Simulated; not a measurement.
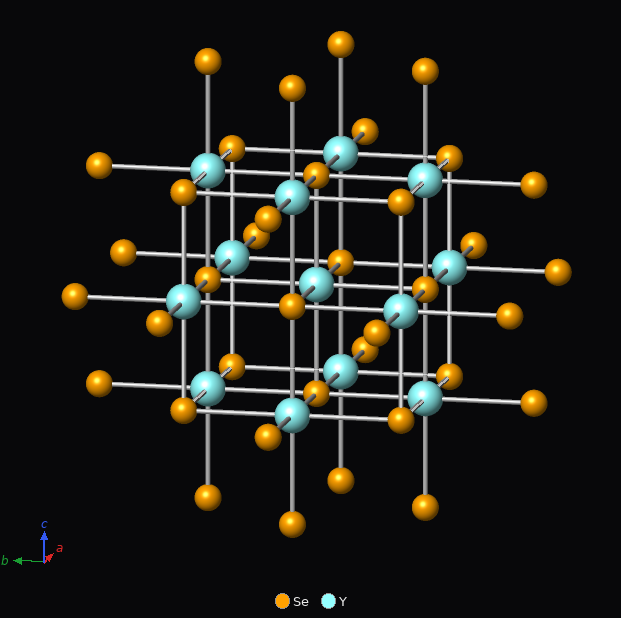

Structure drawing (ball-and-stick), viewed from a general direction. The edges of the conventional unit cell are marked. Some atoms of the next cells are drawn as well.

YSe, space group Fm-3m (No. 225), a = 5.77 Å, b = 5.77 Å, c = 5.77 Å, α = 90.00°, β = 90.00°, γ = 90.00°.

Results below were computed with DFT PBE, scalar-relativistic, plane waves, PAW; the settings were E_cut = 420 eV, k-points about 0.12 Å⁻¹ apart, Gaussian smearing of 0.1 eV, no spin polarisation.

Question: Is the electronic structure metallic or gapped?

Answer: No gap: in this calculation bands cross the Fermi level.

Question: Which way would the volume go on relaxing?

Answer: The computed pressure is 0.0 GPa, close to zero.

The cell started as a structure based on an entry of the Crystallography Open Database. Earlier steps of the study may have refined or changed the cell and positions. It was run through an electronic-structure code as a DFT input.

Time and hardware: the PBE single point behind this (6 atoms in its input) took 33 s of wall time on 2 threads of Intel Xeon Platinum 8375C (Ice Lake), with a peak memory of 1.1 GiB. The host was shared, and the program was a development build.
